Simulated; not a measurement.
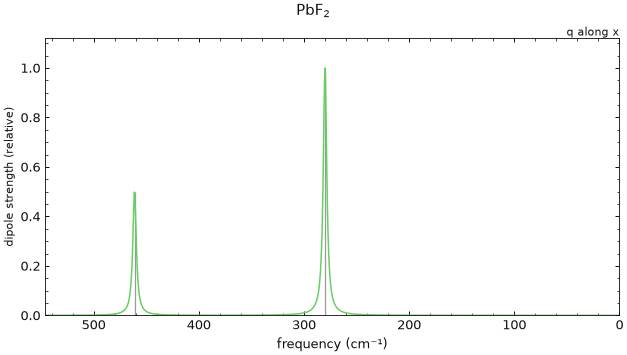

Plotted: polar optical modes, transverse and longitudinal, approaching the zone centre along x for PbF₂, space group Fm-3m (No. 225). Lines are broadened by Lorentzians of 4 cm⁻¹ full width; the spectrum is scaled to its strongest line.

Structure:
```
CELL_PARAMETERS angstrom
0.00000 2.67264 2.67264
2.67264 0.00000 2.67264
2.67264 2.67264 0.00000
ATOMIC_POSITIONS crystal
Pb 0.00000 0.00000 0.00000
F 0.25000 0.25000 0.25000
F 0.75000 0.75000 0.75000
```

Calculation: optical phonons of an insulator on the approach to the zone centre along x, y and z with the field of polar modes, imaginary frequencies are negative; plane waves with PAW datasets. Level: PBE with D3(BJ), no spin polarisation.

wave cutoff 420 eV; k mesh 8×8×8; occupations fixed; pressure 50 GPa.

> Which of the stronger lines are transverse and which longitudinal?

The transverse (TO, twofold) lines lie at 280.0 and the longitudinal (LO) ones at 461.1 cm⁻¹, the same along x, y and z by the cubic symmetry.

Cost: the PBE+D3(BJ) phonon run behind this took 68 s (wall time) on one thread of Arm Neoverse N1, with a peak memory of 0.51 GiB. Command: `dft run input.yaml --threads 1 --pin off --max-ram 1228MiB --backend cpu --events-out ev --progress --plain --runs-dir out`. The host was shared with other jobs. The program was a development build.
